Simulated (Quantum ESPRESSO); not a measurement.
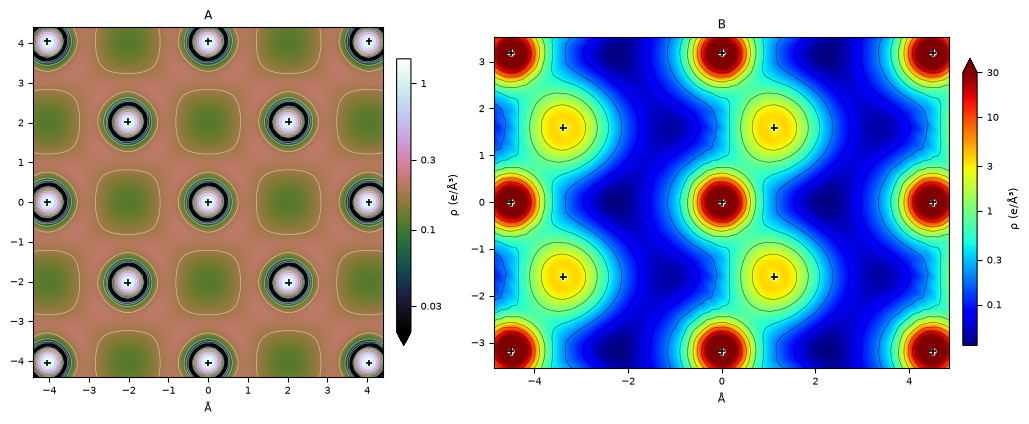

The valence electron density of 2 systems, each on a plane through atoms (crosses mark nuclei in the plane).

All numbers below come from Kohn-Sham DFT of a periodic cell, PBE, GBRV 1.5 PBE in Quantum ESPRESSO 7.5.

System 1: Al, the (100) plane of the conventional cell. Space group Fm-3m.

```
Al
1.0
     4.04961    0.00000    0.00000
     0.00000    4.04961    0.00000
     0.00000    0.00000    4.04961
Al
4
Direct
  0.00000 0.00000 0.00000
  0.50000 0.50000 0.00000
  0.50000 0.00000 0.50000
  0.00000 0.50000 0.50000
```

System 2: GaN, the (011) plane of the conventional cell. Space group F-43m; a cell that goes back to a database of computed crystals (as listed there, or changed since), not necessarily the ambient phase; computed pressure about 5 GPa in this cell.

```xyz
8
Lattice="4.5070 0.0000 0.0000 0.0000 0.0000 -4.5070 0.0000 4.5070 0.0000" Properties=species:S:1:pos:R:3 pbc="T T T"
Ga    2.2535    0.0000   -2.2535
Ga    0.0000    2.2535   -2.2535
Ga    0.0000    0.0000    0.0000
Ga    2.2535    2.2535    0.0000
N     1.1268    1.1268   -3.3803
N     3.3803    3.3803   -3.3803
N     3.3803    1.1268   -1.1268
N     1.1268    3.3803   -1.1268
```

Q: Which map belongs to which system?

A: Panel A is system 1, Al: the plane holds Al. Al–Al (2.86 Å): ρ is about 0.2 e/Å³ halfway. Panel B is system 2, GaN: the plane holds Ga and N. Ga–N (1.95 Å): ρ at the midpoint is about 0.75 e/Å³.

Time and hardware: of two timed runs behind this (PBE band structure), the shorter took 5.8 s of wall time and the longer 42 s, on one thread of Arm Neoverse V1. The hosts were shared with other jobs.
